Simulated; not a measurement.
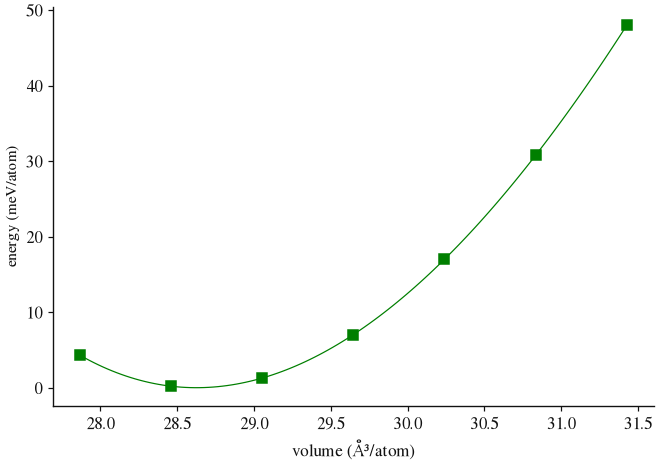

The picture above shows the energy against volume for YSb, space group Fm-3m (No. 225).

The given structure:
```cif
data_structure
_symmetry_space_group_name_H-M 'P 1'
_symmetry_Int_Tables_number 1
_cell_length_a 4.3770
_cell_length_b 4.3770
_cell_length_c 4.3770
_cell_angle_alpha 60.000
_cell_angle_beta 60.000
_cell_angle_gamma 60.000
_cell_volume 59.29
loop_
_atom_site_label
_atom_site_type_symbol
_atom_site_fract_x
_atom_site_fract_y
_atom_site_fract_z
_atom_site_occupancy
Sb1 Sb 0.00000 0.00000 0.00000 1
Y1 Y 0.50000 0.50000 0.50000 1
```

Method: plane-wave DFT, no spin polarisation; energies at scaled volumes of the given cell, shape and fractions fixed, counted from the fit's minimum, third-order Birch-Murnaghan fit. Level: PBEsol.

- k mesh: 8×8×8
- occupations: Fermi–Dirac
- smearing width: 0.05 eV
- potentials: built-in PAW
- wave cutoff: 420 eV
- density cutoff: 1680 eV

This calculation gives: equilibrium volume 28.63 Å³/atom and bulk modulus 65.6 GPa.

Now the level changes from PBEsol to r2SCAN. The second calculation uses wave cutoff 500.0 eV. Predict the effect.

The equilibrium volume rises from 28.63 to 29.93 Å³/atom (+4.5 %) and the bulk modulus falls from 65.6 to 63.3 GPa (−3.5 %).

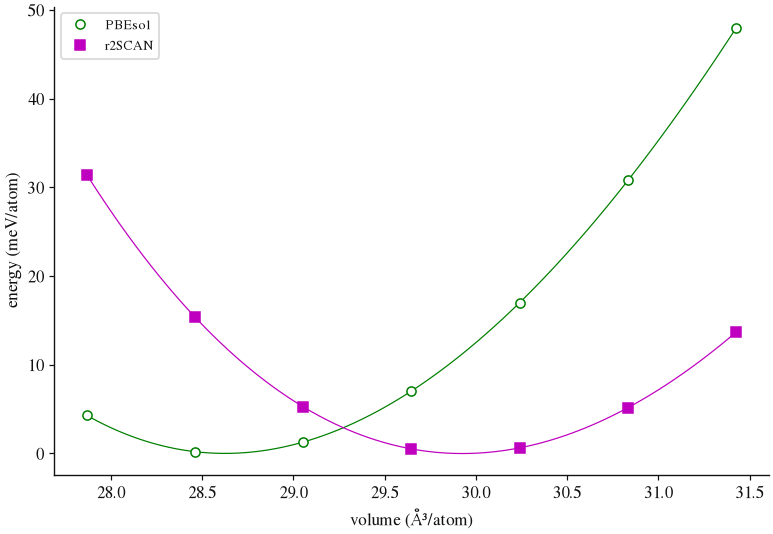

The two results together.

V0 and the bulk modulus come from third-order Birch–Murnaghan fits.

Wall-clock times with 2 atoms in the input: PBEsol single point (7 runs), 0.57 to 0.91 s each on 2 threads; r2SCAN single point (7 runs), 2.8 to 3.5 s each on one thread; PBEsol equation of state, 4.7 s on 2 threads; r2SCAN equation of state, 23 s on one thread. They ran on Intel Xeon 6975P-C (Granite Rapids) or Intel Xeon at 2.3 GHz. Each time covers all that its run computed. The hosts were shared, so the times are rough. The program was a development build.
